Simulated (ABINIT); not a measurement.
# Effective mass calculation of PtS (part 3 of 3)

Continued. System: PtS (P4₂/mmc, 4 atoms in the cell). Method: Kohn-Sham DFT of a periodic cell, PBEsol, unnamed-code PAW PBE default generated set, frozen core, no spin polarisation (ABINIT 10.8.3); cutoff 380.96 eV, 6×6×4 k-mesh, fixed occupations. The structure derives from a Materials Project entry.

Geometry of the input (Å; fractional positions):
```
3.4945  0.0000  0.0000
0.0000  3.4945  0.0000
0.0000  0.0000  6.1163
Pt 0.0000  0.5000  0.0000
Pt 0.5000  0.0000  0.5000
S  0.0000  0.0000  0.2500
S  0.0000  0.0000  0.7500
```

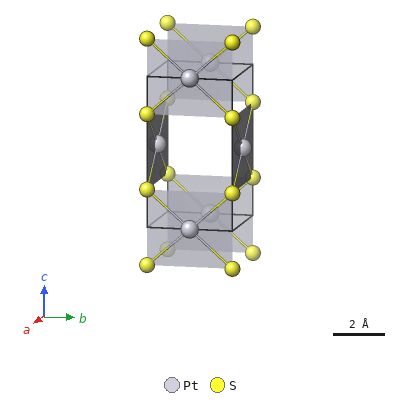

**Figure 1.** The input geometry (polyhedral view of the cell of the calculation, seen slightly off an axis; polyhedra are completed across the faces of the cell).

## What the program printed, continued
```
 K-point ( 0.500, 0.500, 0.000) | band =    23
 Transport equivalent effective mass tensor:
             -0.1368305801              0.0000000000              0.0000000000
              0.0000000000             -0.1368305802             -0.0000000000
              0.0000000000             -0.0000000000             -4.1672877515
 Transport equivalent effective mass tensor eigenvalues:
             -4.1672877515             -0.1368305802             -0.1368305801
 Angular average effective mass 1/(<1/m>)=  -0.1988824157
 Angular average effective mass for Frohlich model (<m**0.5>)**2=  -0.2689791844
 Effective masses along directions: (cart. coord. / red. coord. -> eff. mass)
    1:   1.000000  0.000000  0.000000 /   1.000000  0.000000  0.000000 ->  -0.1254937688
    2:   0.000000  1.000000  0.000000 /   0.000000  1.000000  0.000000 ->  -0.1254937688
    3:   0.000000  0.000000  1.000000 /   0.000000  0.000000  1.000000 ->  -4.0679307300
    4:   0.707107  0.707107  0.000000 /   0.707107  0.707107  0.000000 ->  -0.1466088395
    5:   0.577350  0.577350  0.577350 /   0.444401  0.444401  0.777827 ->  -0.2160205526

 K-point ( 0.500, 0.500, 0.000) | band =    24
 Transport equivalent effective mass tensor:
            -13.5176751620              0.0000000000              0.0000000004
              0.0000000000            -13.5176743166             -0.0000000002
              0.0000000004             -0.0000000002            -83.0376672321
 Transport equivalent effective mass tensor eigenvalues:
            -83.0376672321            -13.5176751620            -13.5176743166
 Angular average effective mass 1/(<1/m>)=  -1.9468636584
 Angular average effective mass for Frohlich model (<m**0.5>)**2=  -2.6836003608
 Effective masses along directions: (cart. coord. / red. coord. -> eff. mass)
    1:   1.000000  0.000000  0.000000 /   1.000000  0.000000  0.000000 -> -10.1764053416
    2:   0.000000  1.000000  0.000000 /   0.000000  1.000000  0.000000 -> -10.1764053392
    3:   0.000000  0.000000  1.000000 /   0.000000  0.000000  1.000000 ->  -4.0679307304
    4:   0.707107  0.707107  0.000000 /   0.707107  0.707107  0.000000 ->  -0.8026206917
    5:   0.577350  0.577350  0.577350 /   0.444401  0.444401  0.777827 ->  -1.0958254392

 Angular average effective mass for Frohlich model, averaged over degenerate bands.
 Value of     (<<m**0.5>>)**2 =     1.162949E+00
 Absolute Value of <<m**0.5>> =     1.078401E+00

 K-point ( 0.500, 0.500, 0.000) | band =    25
 Effective mass tensor:
              1.2825219566             -0.0000000000             -0.0000000000
             -0.0000000000              1.2825219567              0.0000000000
             -0.0000000000              0.0000000000              0.7827556603
 Effective mass tensor eigenvalues:
              0.7827556603              1.2825219566              1.2825219567
 Angular average effective mass 1/(<1/m>)=   1.0574679682
 Angular average effective mass for Frohlich model (<m**0.5>)**2=   1.0760999416
 Effective masses along directions: (cart. coord. / red. coord. -> eff. mass)
    1:   1.000000  0.000000  0.000000 /   1.000000  0.000000  0.000000 ->   1.2825219566
    2:   0.000000  1.000000  0.000000 /   0.000000  1.000000  0.000000 ->   1.2825219567
    3:   0.000000  0.000000  1.000000 /   0.000000  0.000000  1.000000 ->   0.7827556603
    4:   0.707107  0.707107  0.000000 /   0.707107  0.707107  0.000000 ->   1.2825219566
    5:   0.577350  0.577350  0.577350 /   0.444401  0.444401  0.777827 ->   1.0574679682

 END OF EFFECTIVE MASSES SECTION

================================================================================

 ---- first-order wavefunction calculations are completed ----

 respfn : d/dk was computed, but no 2DTE, so no DDB output.

== END DATASET(S) ==============================================================
================================================================================

 -outvars: echo values of variables after computation  --------
            acell      6.6035756227E+00  6.6035756227E+00  1.1558120350E+01 Bohr
           etotal1    -2.6339868550E+02
           etotal3    -1.6723294127E+01
            fcart1    -0.0000000000E+00 -0.0000000000E+00 -0.0000000000E+00
                      -0.0000000000E+00 -0.0000000000E+00 -0.0000000000E+00
                      -0.0000000000E+00 -0.0000000000E+00 -0.0000000000E+00
                      -0.0000000000E+00 -0.0000000000E+00 -0.0000000000E+00
           strten1     8.4163554951E-05  8.4163554951E-05  1.3601115079E-04
                       0.0000000000E+00  0.0000000000E+00  0.0000000000E+00
           xangst      0.0000000000E+00  1.7472308638E+00  0.0000000000E+00
                       1.7472308638E+00  0.0000000000E+00  3.0581469429E+00
                       0.0000000000E+00  0.0000000000E+00  1.5290734715E+00
                       0.0000000000E+00  0.0000000000E+00  4.5872204144E+00
             xred      0.0000000000E+00  5.0000000000E-01  0.0000000000E+00
                       5.0000000000E-01  0.0000000000E+00  5.0000000000E-01
                       0.0000000000E+00  0.0000000000E+00  2.5000000000E-01
                       0.0000000000E+00  0.0000000000E+00  7.5000000000E-01
 Calculation completed.
```

Timing: the ABINIT run behind this (4 atoms in its input) needed 2.6 min (wall time) on one thread of Arm Neoverse V2. The command was `abinit run.abi > log 2>&1`. The host was shared with other jobs.
